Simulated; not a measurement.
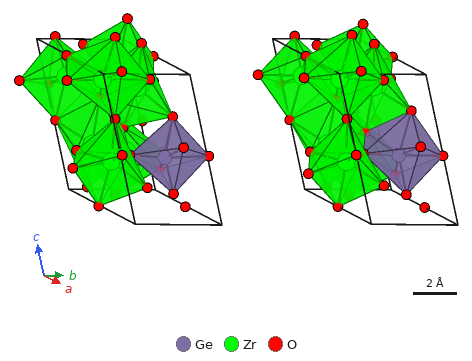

Two geometries of a defect cell of composition Zr₇GeO₁₆, drawn at one scale. One is the start of a relaxation, the other its converged end. A polyhedral model of the cell of the calculation (origin shifted), seen slightly off an axis.

Method: DFT PBEsol, scalar-relativistic, plane waves, PAW. Settings: plane-wave cutoff 420 eV; k-point mesh 2 × 2 × 2; occupations gaussian; smearing width 0.02 eV; mesh shifted by (0.5, 0.5, 0.5); no spin polarisation; atoms relaxed in a fixed cell; force threshold 0.03 eV/Å; at most 40 steps.

Which one is relaxed?

Answer. The left one is the relaxed one. An O atom moves most: 0.38 Å along [−2 −1 1]. Largest moves by element: O 0.38 Å, Ge 0.21 Å, Zr 0.10 Å. The cell doesn't change. Among the contacts that change: Ge–O 2.234 → 2.814 Å, O–Zr 2.252 → 2.649 Å, Ge–O 2.152 → 1.932 Å, Ge–O 2.060 → 1.850 Å. Bond angles that change, for instance: Ge–O–Zr 107.9° → 123.4°, O–Ge–O 116.1° → 101.4°, Ge–O–Zr 105.9° → 119.2°. The energy falls by 0.987 eV per cell of the calculation in 7 geometry steps. The largest force component goes from 1.3 to 0.019 eV/Å.

Limits of the set-up: the periodic images lie only 6.7 Å apart, so the values are limited by the cell's size.

Run time: the PBEsol relaxation behind this (24 atoms in its input) took 32 s of wall time on 8 threads of Arm Neoverse V1, with a peak memory of 0.97 GiB. Launch command: `dft run input.yaml --threads 8 --pin off --max-ram 16384MiB --backend cpu --events-out ev --progress --plain --runs-dir out`. The host was shared, so the time is rough. The program was a development build.
